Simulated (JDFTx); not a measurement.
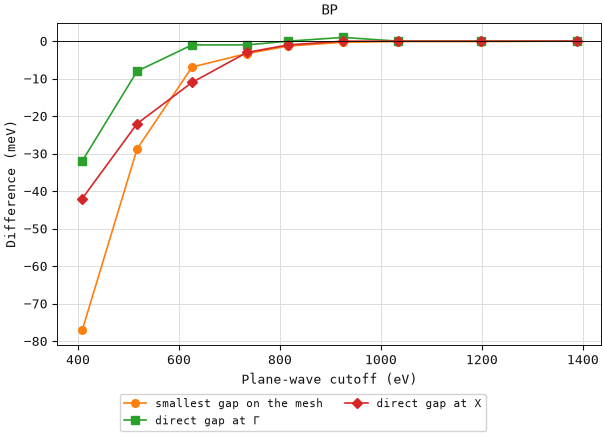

Gaps of zincblende BP, space group F-43m (No. 216), 2 atoms in the primitive cell (cubic a = 4.538 Å) as the plane-wave cutoff is raised, all else fixed. The plot shows differences from the last run. Method: PBE, PseudoDojo-SR-PBE-0.5-stringent, no spin polarisation, no spin-orbit coupling, 10×10×10 k mesh, Fermi-Dirac smearing of 0.05 eV (JDFTx 1.7.0 (patched build)).

Question: How well are these gaps converged with the plane-wave cutoff?

Answer: The smallest gap on the mesh starts −77 meV from the last run and stays within 10 meV of it from 625.9 eV on. The direct gap at Γ starts −32 meV from the last run and stays within 10 meV of it from 517 eV on. The direct gap at X starts −42 meV from the last run and stays within 10 meV of it from 734.7 eV on.

| plane-wave cutoff | smallest gap on the mesh (eV) | direct gap at Γ (eV) | direct gap at X (eV) |
| --- | --- | --- | --- |
| 408.2 eV | 1.175 | 3.375 | 5.419 |
| 517 eV | 1.223 | 3.399 | 5.439 |
| 625.9 eV | 1.245 | 3.406 | 5.450 |
| 734.7 eV | 1.248 | 3.406 | 5.458 |
| 816.3 eV | 1.250 | 3.407 | 5.460 |
| 925.2 eV | 1.251 | 3.408 | 5.461 |
| 1034 eV | 1.252 | 3.407 | 5.461 |
| 1197 eV | 1.252 | 3.407 | 5.461 |
| 1388 eV | 1.252 | 3.407 | 5.461 |

The empty levels aren't tightly converged. LDA, GGA and most meta-GGA functionals understate gaps.

Timing: 9 timed runs behind this took 14 to 74 s of wall time each (median 30 s), on one thread of Arm Neoverse V1. Launch command: `jdftx -c 1 -i BP.in -o BP.out`. The hosts were shared with other jobs.
